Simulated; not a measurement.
Consider AlCo3.

```yaml
crystal:
  lattice:
    - [3.57495, 0.00000, 0.00000]
    - [0.00000, 3.57495, 0.00000]
    - [0.00000, 0.00000, 3.57495]
  atoms:
    - { symbol: Co, position: [0.00000, 0.50000, 0.50000] }
    - { symbol: Co, position: [0.50000, 0.00000, 0.50000] }
    - { symbol: Co, position: [0.50000, 0.50000, 0.00000] }
    - { symbol: Al, position: [0.00000, 0.00000, 0.00000] }
```

Space group Pm-3m; a cell that goes back to a database of computed crystals (as listed there, or changed since), not necessarily the ambient phase; computed pressure about −10 GPa in this cell; spin-polarised.

Method: Kohn-Sham DFT of a periodic cell, PBEsol, built-in PAW.

**Predict the valence pseudo-density, electron localisation function and spin density between the atoms.**

Al–Co (2.53 Å): ρ at the midpoint is about 0.3 e/Å³; the ELF is about 0.40 at the midpoint.
The largest spin moments sit on Co: +1.0 μB (×3) in one cell of 4 atoms, with smaller moments on other sites: Al (up to −0.05 μB): parallel main moments (a ferromagnetic arrangement) in this solution. The cell of the calculation (4 atoms) carries 3.0 μB of net spin moment.

**Does the calculation give a band gap?**

It is metallic or semimetallic at this level of theory: no gap opens.

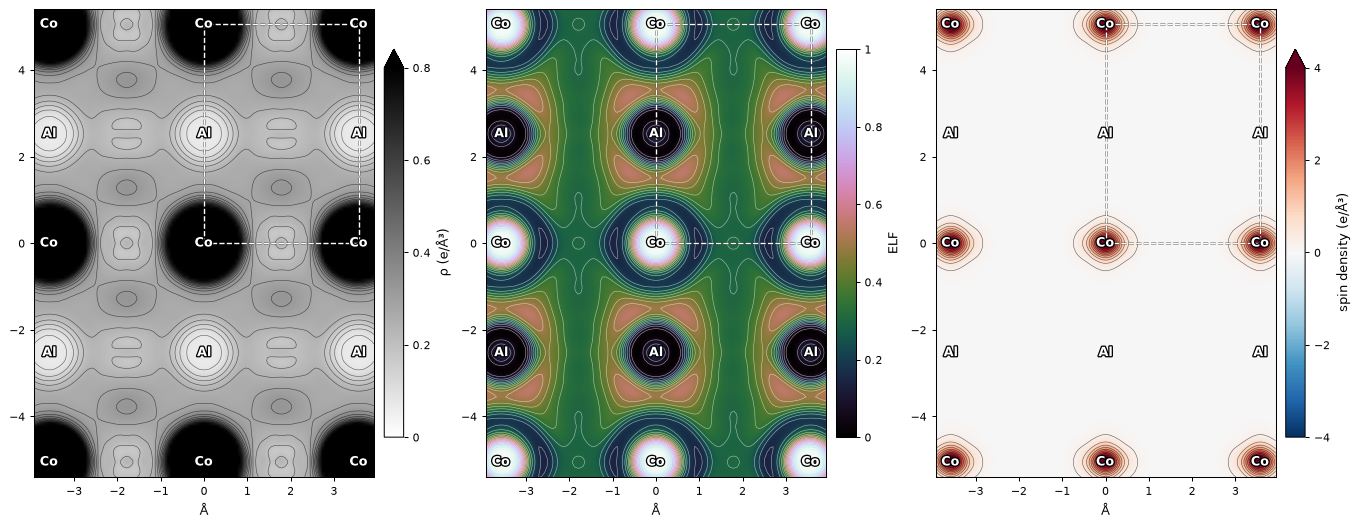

Computed valence pseudo-density, electron localisation function and spin density on the (110) plane of the conventional cell, in this order. 

In a PAW calculation such maps are meaningful between the atoms, not at the nuclei.

Cost: the PBEsol single point behind this (4 atoms in its input) took 1 s of wall time on 2 threads of AMD EPYC 9R45 (Zen 5), with a peak memory of 0.39 GiB. Launch command: `dft run input.yaml --threads 2 --pin off --max-ram 5632MiB --backend cpu --events-out ev --progress --plain --runs-dir out`. The host was shared, so the time is rough. The program was a development build.
